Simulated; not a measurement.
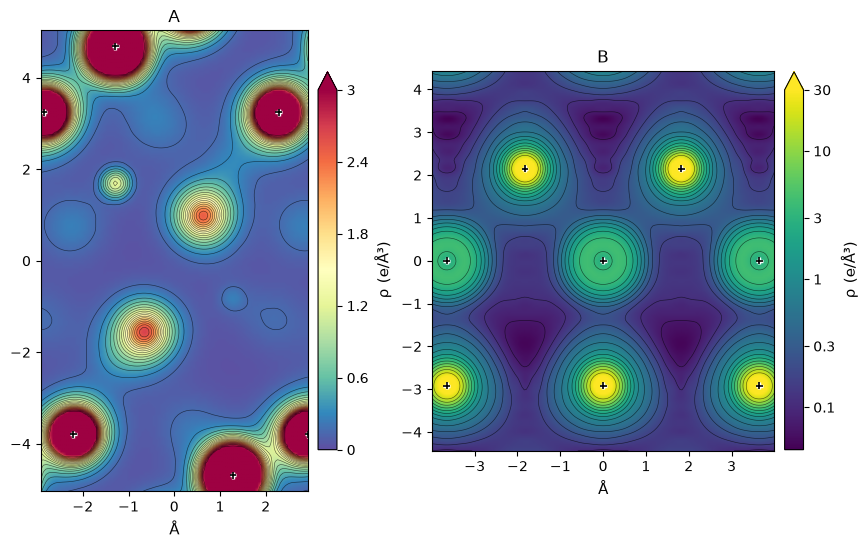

The valence pseudo-density of 2 systems, each on a plane through atoms (crosses mark nuclei in the plane).

These are results of DFT r2SCAN, scalar-relativistic, plane waves, PAW, not measurements.

System 1: LiNbO3, the (100) plane of the calculation cell. Space group R3c.

```
Li Nb O
1.0
    -5.13796    0.00000    0.00000
    -2.56898   -4.44960    0.00000
    -2.56898   -1.48320    9.25462
Li Nb O
4 4 12
Direct
  0.35900 0.35900 0.92299
  0.85900 0.85900 0.42299
  0.10900 0.10900 0.67299
  0.60900 0.60900 0.17299
  0.49994 0.49994 0.50017
  0.99994 0.99994 0.00017
  0.24994 0.24994 0.25017
  0.74994 0.74994 0.75017
  0.26721 0.62492 0.09478
  0.76721 0.12492 0.59478
  0.01310 0.26721 0.09478
  0.51310 0.76721 0.59478
  0.62492 0.01310 0.09478
  0.12492 0.51310 0.59478
  0.51721 0.26310 0.34478
  0.01721 0.76310 0.84478
  0.26310 0.87492 0.34478
  0.76310 0.37492 0.84478
  0.87492 0.51721 0.34478
  0.37492 0.01721 0.84478
```

System 2: ZrGeSe, the (010) plane of the conventional cell. Space group P4/nmm; changed on purpose from its base cell (volume × 0.94, shape and atoms relaxed); computed pressure about 8 GPa in this cell.

```
CELL_PARAMETERS angstrom
3.64892 0.00000 0.00000
0.00000 3.64892 0.00000
0.00000 0.00000 8.17529
ATOMIC_POSITIONS crystal
Zr 0.00000 0.50000 0.26312
Zr 0.50000 0.00000 0.73688
Ge 0.00000 0.00000 0.00000
Ge 0.50000 0.50000 0.00000
Se 0.00000 0.50000 0.62054
Se 0.50000 0.00000 0.37946
```

> Which map belongs to which system?

Panel A is system 1, LiNbO3: the plane holds Nb and O. Nb–O (1.88 Å): ρ at the midpoint is about 1.2 e/Å³. Panel B is system 2, ZrGeSe: the plane holds Zr, Ge and Se. Zr–Ge (2.82 Å): ρ at the midpoint is about 0.3 e/Å³.

Wall times: r2SCAN single point (20 atoms), 63 s; r2SCAN fixed-volume relaxation (6 atoms), 94 s. They ran on 2 threads of Arm Neoverse V2. Launch command: `dft run input.yaml --threads 2 --pin off --max-ram 5120MiB --backend cpu --events-out ev --progress --plain --runs-dir out`. This isn't a like-for-like benchmark. The hosts were shared with other jobs. The program was a development build.
